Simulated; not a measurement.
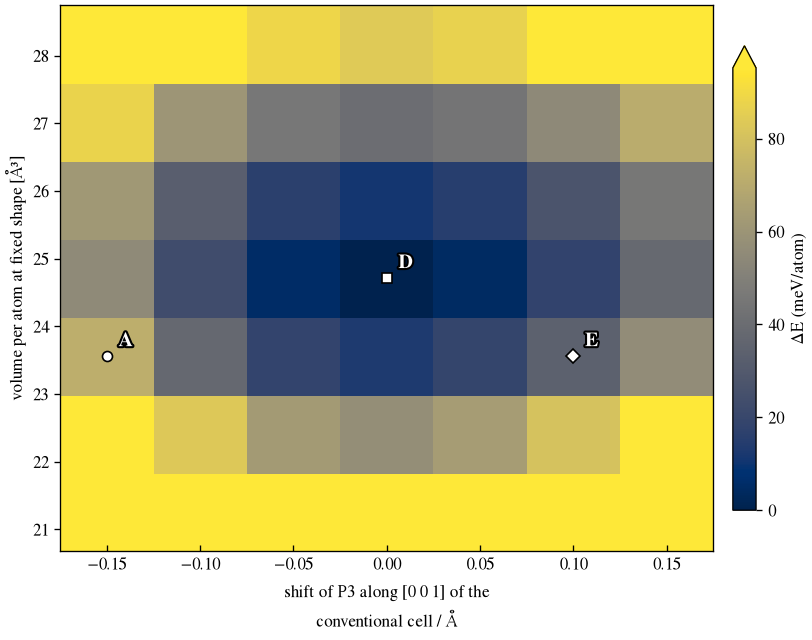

InP (P6_3mc, No. 186; 4 atoms in the cell). The energy is mapped over a free internal coordinate and the cell. First axis: shift of P3 along [0 0 1] of the conventional cell, Cartesian (0 0 1), its symmetry partners moved as symmetry demands (measured in the relaxed cell). Second axis: volume per atom at fixed shape. Nothing is relaxed (all other coordinates fixed). The scan uses a 7 × 7 grid. Points are written as (first, second). Energies are in meV/atom, from the lowest grid point. The band gap closes in part of the range. These are results of DFT LDA, scalar-relativistic, plane waves, PAW, not measurements. Settings: cutoff 420 eV, k-mesh 9×9×4 in the order of the run's cell vectors, gaussian smearing 0.05 eV, no spin polarisation.

In the figure: one coloured cell a grid point, one colour for all values above the top of the scale, lettered points.

### Rank the lettered points by energy, lowest first.

D (0 meV/atom), E (34 meV/atom), A (72 meV/atom).

### What kind of point is each of D, E: minimum, saddle, maximum or slope?

D: minimum; E: on a slope. (In these two coordinates alone; a stationary point may lie a little off the grid point.)

PAW datasets: the set soft_1.

Cost: the run behind this (4 atoms in its input) needed 6 min on one thread of AMD EPYC 7R43 (Zen 3). Command: `dft run input.yaml --threads 1 --pin off --max-ram 2048MiB --backend cpu --events-out ev --progress --plain --runs-dir out`. The host was shared with other jobs. The program was a development build.
